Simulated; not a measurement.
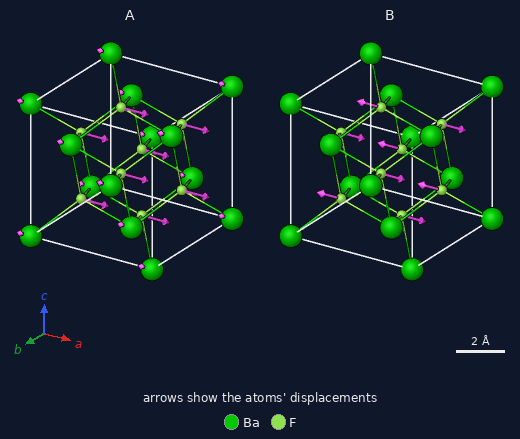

Modes of crystalline BaF$_{2}$, space group Fm-3m (No. 225), at the zone centre (one member of each degenerate set). The pink arrows give the relative displacements of the atoms. The picture is a ball-and-stick view of the conventional cell (4 times the calculation's cell), seen from a free direction. Lengths and directions refer to the drawn axes.

These are results of DFT PBEsol, scalar-relativistic, plane waves, PAW, not measurements.

Frequencies are those without the non-analytic (LO–TO) term.

Give the symmetry species and the selection rules of each.

A is T₁u, infrared-active by symmetry (180 cm⁻¹). B is T₂g, Raman-active by symmetry (241 cm⁻¹). The crystal has a centre of inversion, so no mode is both.

Run time: the PBEsol phonon run behind this took 21 s of wall time on one thread of Arm Neoverse V1, with a peak memory of 0.48 GiB. The host was shared, so the time is rough. The program was a development build.
